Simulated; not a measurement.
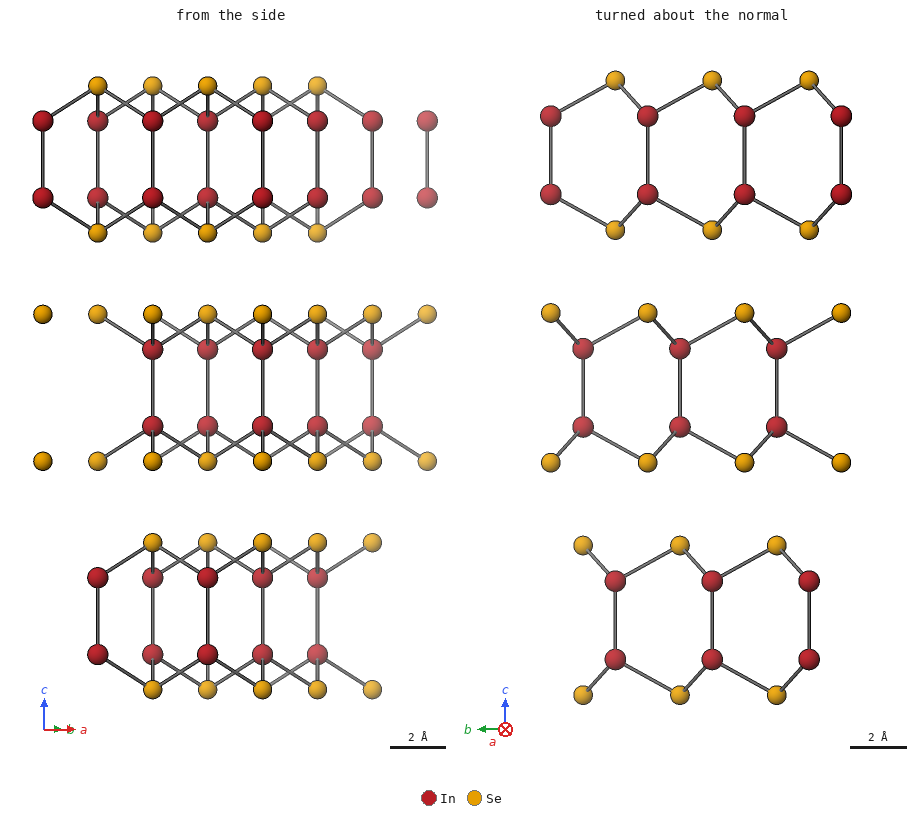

A ball-and-stick picture of a periodic slab, seen from the side and turned about the normal. The surface normal points up in side views; the vacuum is left out. 2×3 cells are drawn in the plane, with atoms at the edges repeated.

The cell holds 6 In, 6 Se.

Which elements lie outermost on each side?

Answer. The top face ends in Se, the bottom face in Se. The two faces are alike.

How thick is it?

Answer. About 22 Å from the lowest to the highest atom.

Write the layer sequence, upper face first.

Answer. Twelve planes: Se / In / In / Se / Se / In / In / Se / Se / In / In / Se.

Provenance: an entry, possibly a prediction, of the Crystallography Open Database. The crystal was then opened or pressed together across a cut. It went into a calculation with the program.

Time and hardware: the r2SCAN single point behind this (12 atoms in its input) needed 2.3 min on 2 threads of Intel Xeon at 2.5 GHz (Skylake/Cascade Lake), with a peak memory of 1.8 GiB. The host was shared, so the time is rough. The program was a development build.
